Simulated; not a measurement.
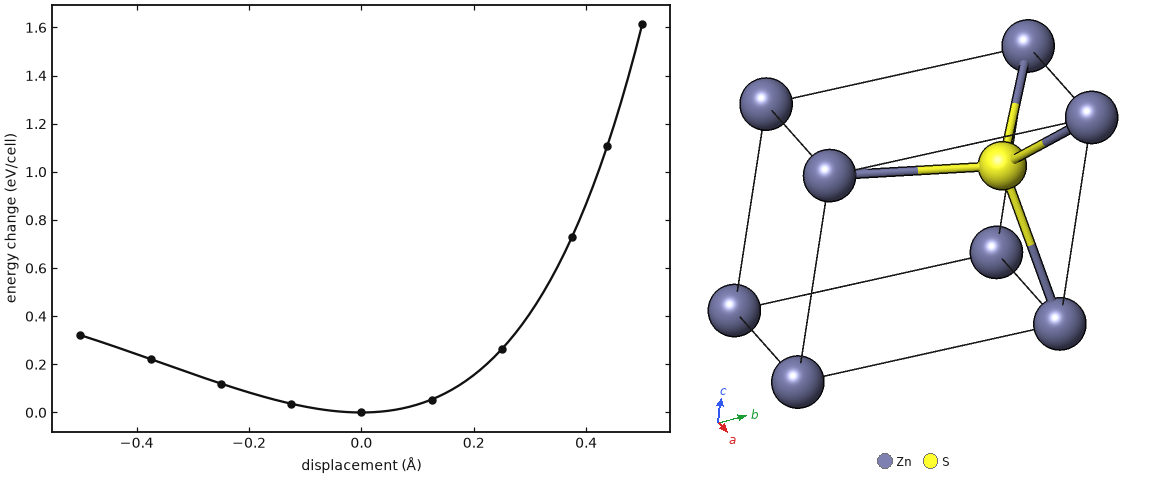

Calculation: all atoms of one element of a crystal moved along a line, all else fixed, by plane-wave density functional theory with PAW datasets, free energies less that of the undisturbed cell; scalar-relativistic. Level: r2SCAN, no spin polarisation.

- wave cutoff: 500 eV
- k mesh: 8×8×8
- occupations: Gaussian
- smearing width: 0.05 eV
- k shift: (0, 0, 0) (mesh steps)
- start: as given
- moved element: Zn
- direction: (−0.5774, −0.5774, −0.5774) (Cartesian unit vector)

The given structure:
```xyz
2
Lattice="0.0000 2.7046 2.7046 2.7046 0.0000 2.7046 2.7046 2.7046 0.0000" Properties=species:S:1:pos:R:3 pbc="T T T"
Zn    0.0000    0.0000    0.0000
S     4.0570    4.0570    4.0570
```

Energy change against displacement for ZnS, space group F-43m (No. 216). The cell is drawn beside the plot.

The energy rises on both sides of the starting structure, which is therefore the lowest of these points. The energy change is 0.32 eV/cell at displacement −0.5000 Å and 1.61 eV/cell at 0.5000 Å; the lowest computed point is at displacement 0.0000 Å (0.00 eV/cell), in a single well. The harmonic force constant k (E = k x²/2 near the start) is 5.67 eV/Å².

Caveats: reference crystal is not relaxed.

Timing: 10 of the runs behind this (r2SCAN single point; inputs of 2 atoms) took 2.3 to 5.2 s of wall time each (median 2.4 s), on one thread of Arm Neoverse V1 (where recorded). Launch command of the longest: `dft run input.yaml --threads 1 --pin off --max-ram 2560MiB --backend cpu --events-out ev --progress --plain --runs-dir out`. Some hosts were shared, and the program was a development build.
